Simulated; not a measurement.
A series of calculations on LiPb

### Relaxation

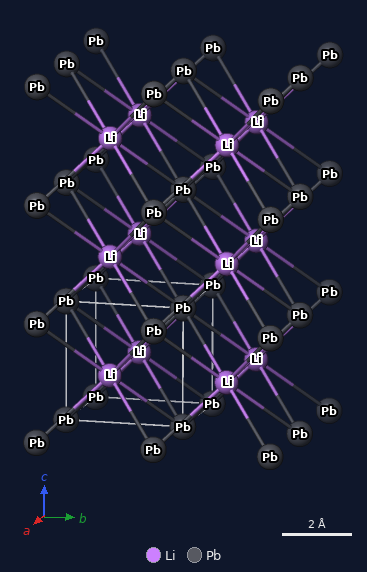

Crystalline LiPb (set up in R-3m), before the relaxation. The picture is a ball-and-stick view of the cell of the calculation, reduced to other axes, repeated 2 × 2 × 3 with one cell outlined, seen slightly off an axis. Lengths and directions refer to the drawn axes.

All numbers below come from DFT r2SCAN, scalar-relativistic, plane waves, PAW.

Input
```yaml
crystal:
  lattice:
    - [2.4935002839, 1.4396230601, 2.06267]
    - [-2.4935002839, 1.4396230601, 2.06267]
    - [0.0, -2.8792461203, 2.06267]
  atoms:
    - { symbol: Li, position: [0.5, 0.5, 0.5] }
    - { symbol: Pb, position: [0.0, 0.0, 0.0] }
basis:
  ecutwfc: 500
kpoints:
  mp_grid: { grid: [12, 12, 12] }
hamiltonian:
  xc: r2scan
scf:
  occupations: { method: gaussian, width: 0.1 }
output:
  forces: true
  stress: true
  eigenvalues: true
relax:
  adjacent_minimum: "off"
  f_tol: 0.005
  max_steps: 80
  cell: { stress_tol: 0.05 }
```

Run as
```bash
dft run input.yaml --threads 1 --pin off --max-ram 2560MiB --backend cpu --events-out ev --progress --plain --runs-dir out
```

Q: Predict the outcome.

A: After 3 accepted moves (4 points after the start) the energy has fallen by 0.4 meV per atom. All forces vanish by symmetry, so only the cell relaxes. Pressure: 0.10 GPa at the start and 0.00 GPa at the end. At 1 point the geometry stayed and the basis and grid were re-selected for the new cell (energy shift of less than 0.05 meV per atom at most each time). No atom moves by more than 0.005 Å relative to the cell. Cell: a = b = c 3.542 → 3.545 Å (+0.1 %), α 90.5° → 90.0°, β 90.5° → 90.0°, γ 89.5° → 90.0°. Volume +0.3 %. Some distances before and after: Li1–Pb2 3.094 → 3.070 Å, Li1–Pb2 (another image) 3.058 → 3.070 Å. The space group (tolerance 0.01 Å) goes from R-3m (No. 166) to Pm-3m (No. 221). The run took 82 s on 1 thread of Arm Neoverse V1, on a shared host, peak memory 0.51 GiB.

History of the run:

```json
{"step": "0", "E − E(0), meV/atom": "0.00", "pressure, GPa": "0.10", "volume, Å³/atom": "22.213", "note": ""}
{"step": "1", "E − E(0), meV/atom": "-0.35", "pressure, GPa": "-0.03", "volume, Å³/atom": "22.293", "note": ""}
{"step": "2", "E − E(0), meV/atom": "-0.38", "pressure, GPa": "0.03", "volume, Å³/atom": "22.252", "note": ""}
{"step": "3", "E − E(0), meV/atom": "-0.38", "pressure, GPa": "0.00", "volume, Å³/atom": "22.271", "note": ""}
{"step": "4", "E − E(0), meV/atom": "-0.38", "pressure, GPa": "0.00", "volume, Å³/atom": "22.271", "note": "same geometry, new basis"}
```

### A change

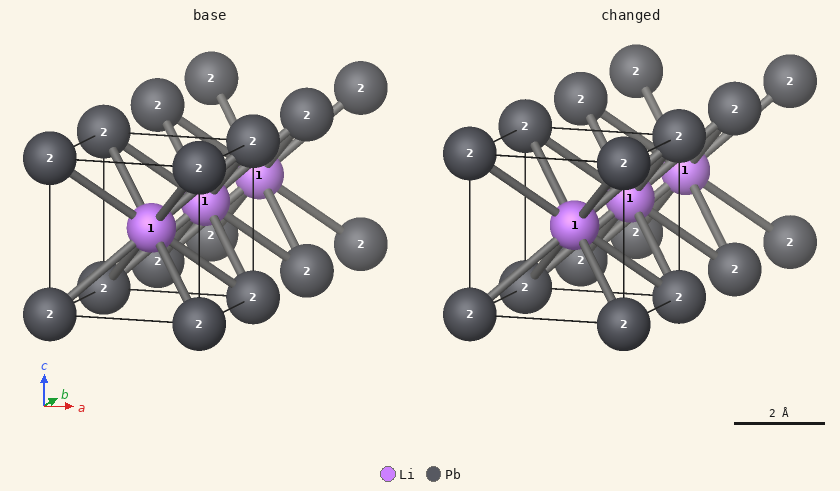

Left: crystalline LiPb (set up in Pm-3m). Right: the same structure after one change, at the same scale. A ball-and-stick model of the cell of the calculation, repeated 1 × 3 × 1 with one cell outlined, seen slightly off an axis.

Method: DFT r2SCAN, scalar-relativistic, plane waves, PAW. Settings: plane-wave cutoff 500 eV; k-point mesh 14 × 14 × 14; occupations gaussian; smearing width 0.1 eV; no spin polarisation.

What was changed?

Equal strain along all axes, +3.0 %, is applied. Symmetry leaves the atoms no freedom, so this is a single point.

How do the computed properties respond?

Energy change: +18.9 meV per atom. The pressure goes from −0.1 to −2.6 GPa. All forces vanish by symmetry. Some distances before and after: Li–Pb 3.070 → 3.162 Å. The space group stays Pm-3m (No. 221).

### Series

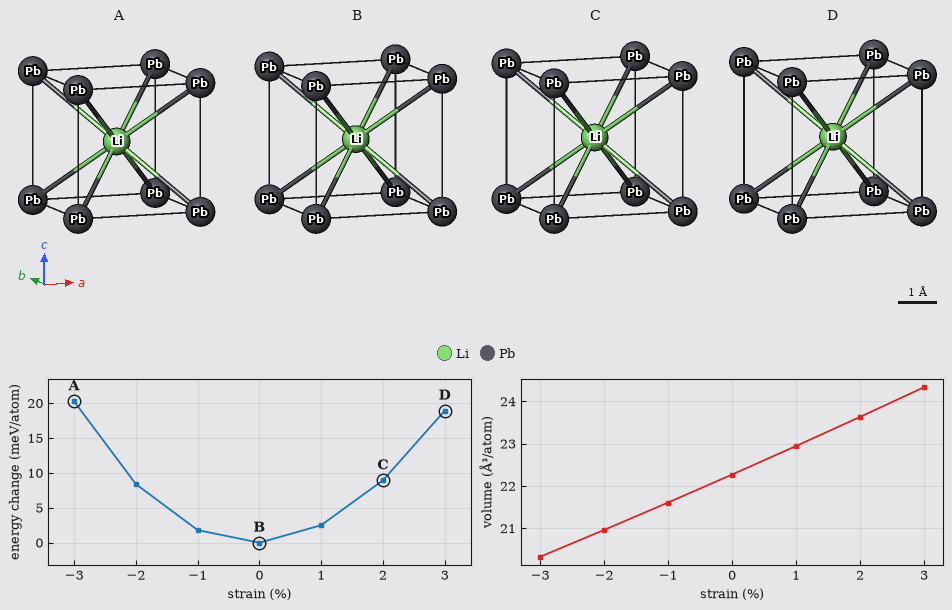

Members of a series of calculations on a crystal of LiPb (set up in Pm-3m), marked on the first curve. The picture is a ball-and-stick view of the cell of the calculation, seen slightly off an axis.

Theory: DFT r2SCAN, scalar-relativistic, plane waves, PAW. (plane-wave cutoff 500 eV; k-point mesh 14 × 14 × 14; occupations gaussian; smearing width 0.1 eV; no spin polarisation)

**Which kind of strain is it, and how does the structure respond?**

Equal strain along all axes, cell held, atoms relaxed. A (strain −3.0 %): energy change 20.3 meV/atom, volume 20.33 Å³ per atom. B (strain 0.0 %): energy change 0.0 meV/atom, volume 22.27 Å³ per atom. C (strain 2.0 %): energy change 8.9 meV/atom, volume 23.63 Å³ per atom. D (strain 3.0 %): energy change 18.9 meV/atom, volume 24.34 Å³ per atom. The rest compares A with D. The volume changes by +19.7 %, with a = b = c 3.438 → 3.651 Å (+6.2 %). Some distances before and after: Li–Pb 2.978 → 3.162 Å.
